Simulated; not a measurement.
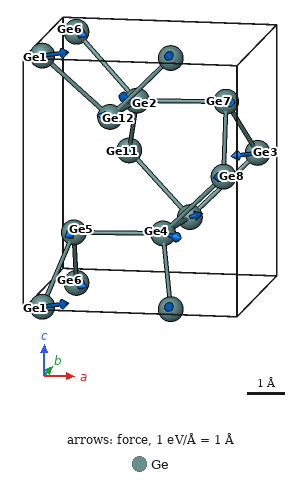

Starting geometry of crystalline Ge (set up in P4_32_12) with the computed forces as blue arrows. A ball-and-stick model of the cell of the calculation, seen slightly off an axis.

Computed with an electronic-structure code, DFT, PBE, plane-wave PAW, default files, scalar-relativistic, frozen cores.

The input:
```yaml
crystal:
  lattice:
    - [5.93, 0.0, 0.0]
    - [0.0, 5.93, 0.0]
    - [0.0, 0.0, 6.98]
  atoms:
    - { symbol: Ge, position: [0.075, 0.075, 0.0] }
    - { symbol: Ge, position: [0.425, 0.575, 0.75] }
    - { symbol: Ge, position: [0.925, 0.925, 0.5] }
    - { symbol: Ge, position: [0.575, 0.425, 0.25] }
    - { symbol: Ge, position: [0.1667, 0.375, 0.25] }
    - { symbol: Ge, position: [0.125, 0.6667, 0.0] }
    - { symbol: Ge, position: [0.8333, 0.625, 0.75] }
    - { symbol: Ge, position: [0.875, 0.3333, 0.5] }
    - { symbol: Ge, position: [0.6667, 0.125, 0.0] }
    - { symbol: Ge, position: [0.625, 0.8333, 0.25] }
    - { symbol: Ge, position: [0.3333, 0.875, 0.5] }
    - { symbol: Ge, position: [0.375, 0.1667, 0.75] }
kpoints:
  mp_grid: { grid: [8, 8, 7] }
scf:
  occupations: { method: fermi_dirac, width: 0.02 }
hamiltonian:
  xc: pbe
  pseudopotentials: { kind: paw, frozen_core: stored }
output:
  forces: true
  stress: true
  populations: true
  efg: { quadrupole_moments_barn: { Ge: -0.196 } }
relax:
  f_tol: 0.02
  max_steps: 60
```

Launched with:
```bash
dft run input.yaml --threads 4 --pin off --max-ram 8192MiB --backend cpu --events-out ev --progress --plain --runs-dir out
```

Question: What follows when this structure is relaxed?

Answer: It isn't relaxed: the largest force vector, on Ge atoms, is 0.90 eV/Å. The final displacements follow the starting forces only in part (cosine between the two patterns 0.62). Over 2 geometry steps the energy falls by 0.224 eV per cell of the calculation. Largest force component: 0.64 eV/Å at the start, 0.0081 eV/Å at the end. The largest moves, 0.12 Å, are those of Ge1, Ge2, Ge3 and Ge4. Ge3 goes along [−1 −1 0]. The lattice vectors keep their values. Near-neighbour distances that change, for instance: Ge1–Ge6 2.439 → 2.489 Å, Ge1–Ge12 2.551 → 2.502 Å, Ge10–Ge11 2.469 → 2.518 Å. Among the angles between lasting bonds that change: Ge5–Ge1–Ge12 99.8° → 105.4°, Ge5–Ge1–Ge6 131.8° → 128.3°, Ge1–Ge12–Ge2 107.2° → 103.9°. The space group stays P4_32_12 (No. 96).

A run of the calculation behind this (12 atoms in its input) took 52 s of wall time on 4 threads of Intel Xeon Platinum 8488C (Sapphire Rapids), with a peak memory of 1.8 GiB. The host was shared, so the time is rough. The program was a development build.
